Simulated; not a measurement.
System: K₂SO₄.

The calculation's input:

```
crystal:
  lattice:
    - [7.2558705463, 0.0, 0.0]
    - [0.0, 5.5892549727, 0.0]
    - [0.0, 0.0, 9.7812547487]
  atoms:
    - { symbol: K, position: [0.1688999001, 0.25, 0.9105578732] }
    - { symbol: K, position: [0.8311000999, 0.75, 0.0894421268] }
    - { symbol: K, position: [0.6688999001, 0.25, 0.5894421268] }
    - { symbol: K, position: [0.3311000999, 0.75, 0.4105578732] }
    - { symbol: K, position: [0.9877310344, 0.25, 0.2986883598] }
    - { symbol: K, position: [0.0122689656, 0.75, 0.7013116402] }
    - { symbol: K, position: [0.4877310344, 0.25, 0.2013116402] }
    - { symbol: K, position: [0.5122689656, 0.75, 0.7986883598] }
    - { symbol: S, position: [0.2323610132, 0.25, 0.5795776406] }
    - { symbol: S, position: [0.7676389868, 0.75, 0.4204223594] }
    - { symbol: S, position: [0.7323610132, 0.25, 0.9204223594] }
    - { symbol: S, position: [0.2676389868, 0.75, 0.0795776406] }
    - { symbol: O, position: [0.0291521078, 0.25, 0.5832610741] }
    - { symbol: O, position: [0.9708478922, 0.75, 0.4167389259] }
    - { symbol: O, position: [0.5291521078, 0.25, 0.9167389259] }
    - { symbol: O, position: [0.4708478922, 0.75, 0.0832610741] }
    - { symbol: O, position: [0.3001233337, 0.25, 0.4362384831] }
    - { symbol: O, position: [0.6998766663, 0.75, 0.5637615169] }
    - { symbol: O, position: [0.8001233337, 0.25, 0.0637615169] }
    - { symbol: O, position: [0.1998766663, 0.75, 0.9362384831] }
    - { symbol: O, position: [0.3039311093, 0.0335993362, 0.6493231585] }
    - { symbol: O, position: [0.6960688907, 0.5335993362, 0.3506768415] }
    - { symbol: O, position: [0.8039311093, 0.4664006638, 0.8506768415] }
    - { symbol: O, position: [0.1960688907, 0.9664006638, 0.1493231585] }
    - { symbol: O, position: [0.6960688907, 0.9664006638, 0.3506768415] }
    - { symbol: O, position: [0.3039311093, 0.4664006638, 0.6493231585] }
    - { symbol: O, position: [0.1960688907, 0.5335993362, 0.1493231585] }
    - { symbol: O, position: [0.8039311093, 0.0335993362, 0.8506768415] }
basis:
  ecutwfc: 420
kpoints:
  mp_grid: { grid: [4, 4, 4] }
  band_path:
    path:
      - [[0.0, 0.0, 0.0], [0.5, 0.0, 0.0], [0.5, 0.5, 0.0], [0.0, 0.5, 0.0], [0.0, 0.0, 0.0], [0.0, 0.0, 0.5], [0.5, 0.0, 0.5], [0.5, 0.5, 0.5], [0.0, 0.5, 0.5], [0.0, 0.0, 0.5]]
      - [[0.5, 0.0, 0.0], [0.5, 0.0, 0.5]]
      - [[0.0, 0.5, 0.0], [0.0, 0.5, 0.5]]
      - [[0.5, 0.5, 0.0], [0.5, 0.5, 0.5]]
    npoints: 10
hamiltonian:
  xc: lda
scf:
  occupations: { method: gaussian, width: 0.02 }
  n_extra_bands: 70
output:
  forces: true
  stress: true
  eigenvalues: true
  populations: true
  dos: { projected: true, de: 0.02, nscf_kmesh: { grid: [6, 6, 6] } }
  bader: false
  write_density: true
  write_potential: true
  elf: true
  volumetric_format: npy
```

Command:

```sh
dft run input.yaml --threads 8 --pin off --max-ram 22528MiB --backend cpu --events-out ev --progress --plain --runs-dir out
```

Below, planes, directions and counts refer to the conventional cell (a = 7.26 Å, b = 5.59 Å, c = 9.78 Å, α = 90.00°, β = 90.00°, γ = 90.00°).

Space group Pnma.

Computed with an electronic-structure code, DFT LDA, scalar-relativistic, plane waves, PAW.

**Predict the valence pseudo-density and electron localisation function between the atoms.**

S–O (1.47 Å): ρ at the midpoint is about 2.2 e/Å³; the ELF peaks at about 0.85 between the atoms.
K–O (2.61 Å): the density is about 0.14 e/Å³ at the midpoint; the ELF peaks at about 0.85 in the valence shell of O, 0.7 Å from its nucleus, and drops to about 0 between the two atoms (an ionic contact with no shared pair).
K–O (2.67 Å): ρ is about 0.12 e/Å³ halfway; the ELF is about 0.05 at the midpoint (an ionic contact with no shared pair).
K–O (2.80 Å): ρ at the midpoint is about 0.1 e/Å³; the ELF is about 0 at the midpoint (an ionic contact with no shared pair).

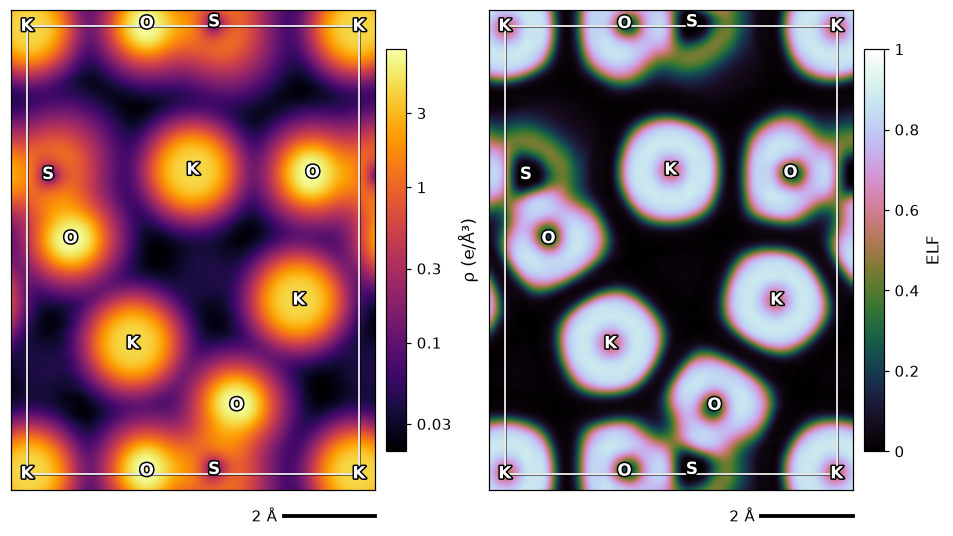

Computed valence pseudo-density and electron localisation function on the (010) plane of the conventional cell, in this order. 

The density is the valence pseudo-density of a PAW calculation; it isn't the true density close to the nuclei.

Cost: the LDA single point behind this (28 atoms in its input) took 3 min of wall time on 8 threads of Intel Xeon at 2.5 GHz (Skylake/Cascade Lake), with a peak memory of 5.4 GiB. The host was shared with other jobs. The program was a development build.
